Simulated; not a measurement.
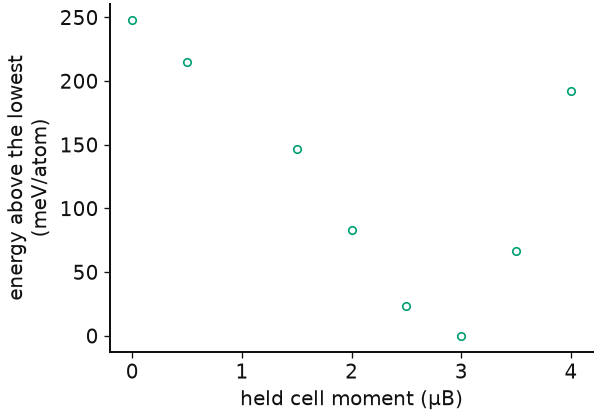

The figure shows the energy above the lowest against held cell moment for TlCrS₂, space group R3m (No. 160).

Structure:
```
Cr Tl S
1.0
     1.76900    1.02133    7.30667
    -1.76900    1.02133    7.30667
     0.00000   -2.04267    7.30667
Cr Tl S
1 1 2
Direct
  0.00000 0.00000 0.00000
  0.83330 0.83330 0.83330
  0.61000 0.61000 0.61000
  0.39000 0.39000 0.39000
```

Method: fixed-spin-moment curve at fixed atoms: the total collinear moment of the cell is held, energies count from the lowest point of the curve, pressure is positive in compression; plane-wave DFT of a periodic cell. Level: PBEsol, collinear spin.

- cell charge: 0 e
- exact exchange fraction: 0
- potentials: PAW default
- wave cutoff: 420 eV
- k mesh: 12x12x12
- k shift: none
- occupation rule: Gaussian
- occupation width: 0.1 eV

From this curve and the settings, what does the calculation give for the pressure and largest site moment at the same points?

The pressure rises from −6.002 GPa at held cell moment 0.0 μB to 0.873 GPa at 4.0 μB, and changes sign near 3.4 μB. The largest site moment rises from 0.000 μB at held cell moment 0.0 μB to 2.792 μB at 4.0 μB.

```tsv
held cell moment (μB)	pressure (GPa)	largest site moment (μB)
0.0	-6.002	0.000
0.5	-4.272	0.562
1.5	-4.200	1.697
2.0	-2.872	2.161
2.5	-1.453	2.478
3.0	-0.166	2.636
3.5	0.051	2.703
4.0	0.873	2.792
```

Limits of the calculation: one run started without moments.

Run times: 8 timed runs behind this (PBEsol single point; inputs of 4 atoms) took 42 s to 11 min of wall time each (median 1.8 min), on one thread of Arm Neoverse V1. Launch command: `dft run input.yaml --threads 1 --pin off --max-ram 2560MiB --backend cpu --events-out ev --progress --plain --runs-dir out`. The hosts were shared with other jobs. The program was a development build.
